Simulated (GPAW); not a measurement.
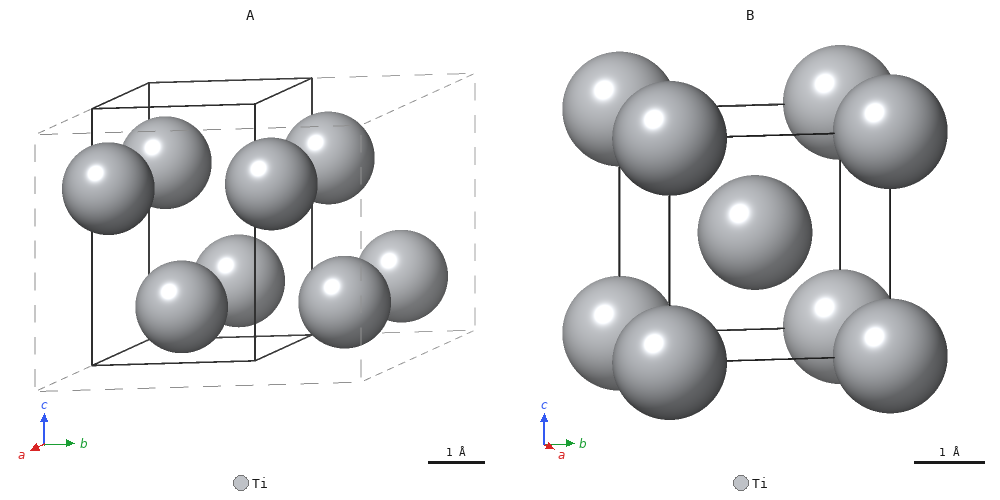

Two structures of Ti, each relaxed (cell and atoms) at zero pressure; conventional cells in solid outline, small ones repeated, each panel with its own scale. Alike in all runs: GPAW 26.7.0; functional BLYP; potentials PAW data sets generated in the run's folder for this functional; cutoff 600 eV; occupations fermi-dirac, width 0.05 eV; no spin polarisation; no spin-orbit coupling.

**Name the structure in each panel.**

A: hexagonal close-packed (Mg type), P6₃/mmc; B: body-centred cubic (W type), Im-3m.

**Which of these is lowest in energy, and how far above it do the others lie?**

A, then B (+108 meV/atom), static energies at zero smearing.

**Collect the results in a table.**

| panel | space group | E − E(lowest) (meV/atom) | volume (Å³/atom) |
| --- | --- | --- | --- |
| A | P6₃/mmc | 0 | 17.7 |
| B | Im-3m | 108 | 17.5 |

The starts are database entries or structure types tried for this composition, and the most stable form need not be among them.

Caveat: the grids may change between steps.

Run times: of two timed runs behind this (BLYP cell relaxation), the shorter took 33 s of wall time and the longer 2.3 min, on one thread of Arm Neoverse V1 or Arm Neoverse V2. The hosts were shared with other jobs, which can slow a run.
